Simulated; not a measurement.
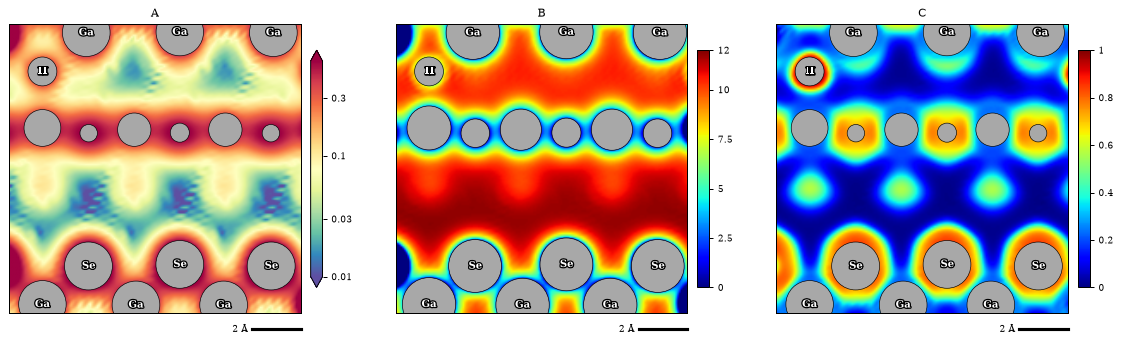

Ga₂₄HSe₂₄ (cell with a defect): 3 fields on the (010) plane of the calculation cell, with unlabelled colour scales. Grey discs cover the atomic cores.

Spin-polarised.

Theory: DFT PBEsol, scalar-relativistic, plane waves, PAW.

Q: Which field does each panel show? The fields are: electron localisation function, electrostatic potential energy of an electron and valence pseudo-density.

A: Panel A: valence pseudo-density. Panel B: electrostatic potential energy of an electron (low next to the atoms, rising into the space between them). Panel C: electron localisation function. From the grid: Ga–H (2.40 Å): ρ is about 0.2 e/Å³ halfway; the ELF climbs to about 1 towards the hydrogen. Ga–Se (2.44 Å): ρ at the midpoint is about 0.51 e/Å³; the ELF is about 0.70 at the midpoint.

Time and hardware: the PBEsol relaxation behind this (49 atoms in its input) took 13 min (wall time) on 4 threads of AMD EPYC 9R45 (Zen 5), with a peak memory of 7.4 GiB. The host was shared, and the program was a development build.
